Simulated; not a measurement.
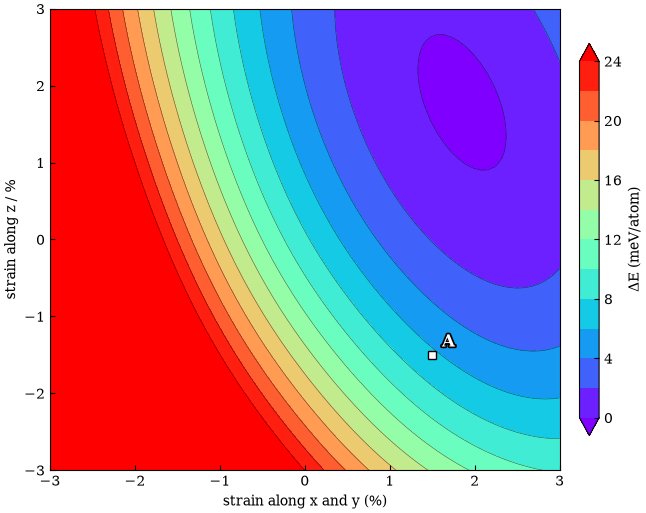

RbMgF3 (Pm-3m, No. 221; 5 atoms in the cell). The cell is strained homogeneously, by one strain along x and y and another along z, with fractional coordinates fixed (x, y and z along the cube axes). The first coordinate is: strain along x and y; the second: strain along z. Grid: 5 × 5 points. Points are written as (first, second). Energies are in meV/atom, from the lowest grid point. The reference cell is the one listed in the database, not relaxed at this level. Method: DFT PBE, scalar-relativistic, plane waves, PAW. Settings: cutoff 420 eV, k-mesh 6×6×6, gaussian smearing 0.05 eV, no spin polarisation.

Drawn: filled contours, one colour for all values above the top of the scale, the point A. Between grid points the surface is interpolated.

### Which way does the force act at A, and how strong is it?

A, at (1.5 %, −1.5 %), is not a stationary point. The computed force is 3.4 meV/atom for each 1 % towards larger values of strain along x and y and 3.9 meV/atom for each 1 % towards larger values of strain along z.
